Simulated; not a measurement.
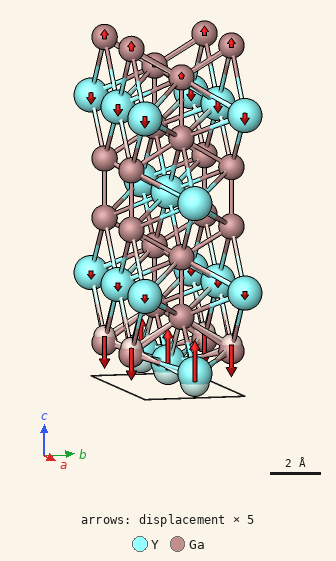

A relaxation of a slab of composition YGa2 (cut from the P6/mmm phase). The starting structure is drawn faded, the final one solid; red arrows show the displacements, magnified 5 times.

The picture is a ball-and-stick view of the 2 × 1 repeat of the cell, outlined in the plane, without the vacuum, seen slightly off an axis.

Case: (1 0 0) slab, atoms relaxed. The slab is the (1 0 0) face of YGa2.

The calculation used DFT PBE, scalar-relativistic, plane waves, PAW. (plane-wave cutoff 420 eV; k-point mesh 9 × 8 × 1; occupations gaussian; smearing width 0.1 eV; no spin polarisation; dipole correction; atoms relaxed in a fixed cell; force threshold 0.02 eV/Å; at most 60 steps)

Question: Describe the change and its energy.

Answer: The atom that moves furthest relative to the layer's centre is a Y atom (0.35 Å along the normal (+c)). By element the largest moves are Y 0.35 Å, Ga 0.27 Å. The cell doesn't change. Some distances before and after: Ga–Y 3.188 → 2.927 Å, Ga–Y 3.188 → 3.007 Å, Ga–Y 3.188 → 3.339 Å, Ga–Ga 2.435 → 2.576 Å. Bond angles that change, for instance: Ga–Y–Ga 135.1° → 156.9°, Ga–Y–Ga 97.2° → 109.8°, Ga–Y–Ga 80.4° → 89.4°. The energy falls by 0.494 eV per cell of the calculation in 4 geometry steps. Largest force component: 1.4 eV/Å at the start, 0.011 eV/Å at the end.

Time and hardware: the PBE relaxation behind this (12 atoms in its input) needed 10 min of wall time on one thread (processor not recorded). The program was a development build.
